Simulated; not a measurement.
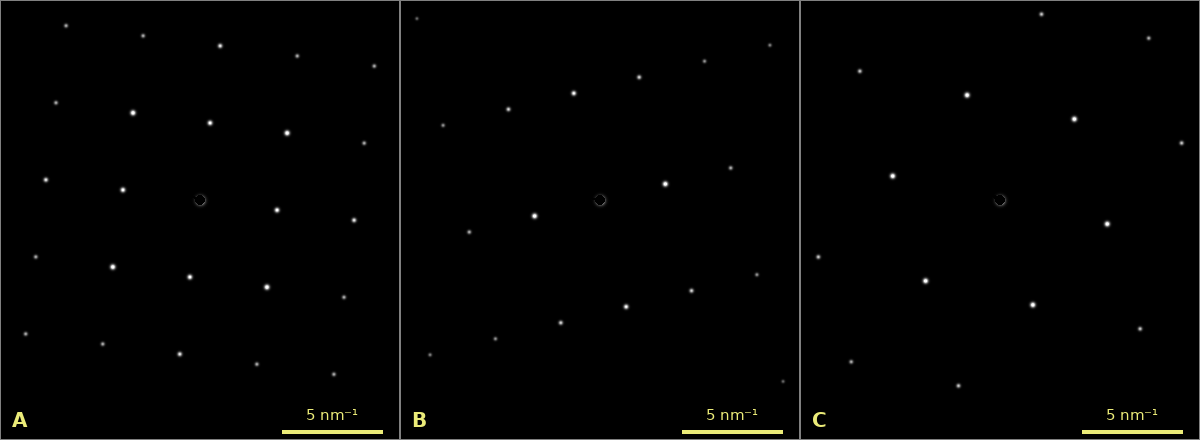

Simulated selected-area electron diffraction patterns (200 kV, kinematic approximation, thin crystal, B = 0.5 Å² for all atoms).

All three come from BeSe, space group F-43m (No. 216), a = 5.15 Å. Structure: the geometry relaxed (final pressure about 1.4 GPa) with the program, DFT, PAW plane waves, pbe.

> Assign the zone axes [001], [111], [211] to A, B and C.

A is [001]: square net of 2 0 0 at d = 2.57 Å and 0 2 0 at d = 2.57 Å, at 90.0°. B is [211]: rectangular net of -1 1 1 at d = 2.97 Å and 0 -2 2 at d = 1.82 Å, at 90.0°. C is [111]: hexagonal net of -2 2 0 at d = 1.82 Å and -2 0 2 at d = 1.82 Å, at 60.0°.

Time and hardware: the run behind this (2 atoms in its input) took 16 s of wall time on 2 threads of Arm Neoverse N1, with a peak memory of 0.32 GiB. The host was shared, so the time is rough. The program was a development build.
